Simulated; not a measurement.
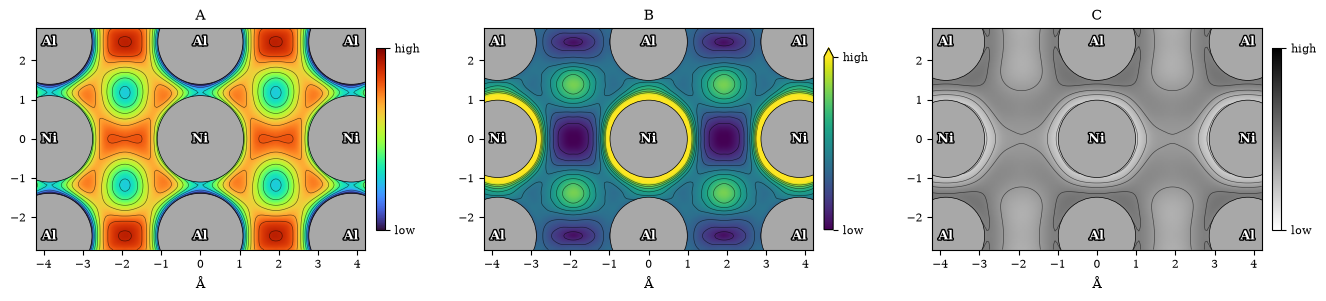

AlNi: 3 fields on the (011) plane of the conventional cell, with unlabelled colour scales. Grey discs cover the atomic cores.

Space group Cmmm; a cell that goes back to a database of computed crystals (as listed there, or changed since), not necessarily the ambient phase; computed pressure about 4 GPa in this cell; the program warned that a starting moment wasn't kept; spin-polarised, but the moments vanished.

Level of theory: Kohn-Sham DFT of a periodic cell, PBEsol, built-in PAW.

> The panels show electron localisation function, electrostatic potential energy of an electron and valence pseudo-density in some order. Assign them.

Panel A: electrostatic potential energy of an electron (low next to the atoms, rising into the space between them). Panel B: valence pseudo-density. Panel C: electron localisation function. From the grid: Al–Ni (2.48 Å): ρ at the midpoint is about 0.31 e/Å³; the ELF is about 0.40 at the midpoint.

A run of the PBEsol single point behind this (2 atoms in its input) took 8.8 s of wall time on one thread of Intel Xeon at 2.3 GHz, with a peak memory of 0.43 GiB. The host was shared, so the time is rough. The program was a development build.
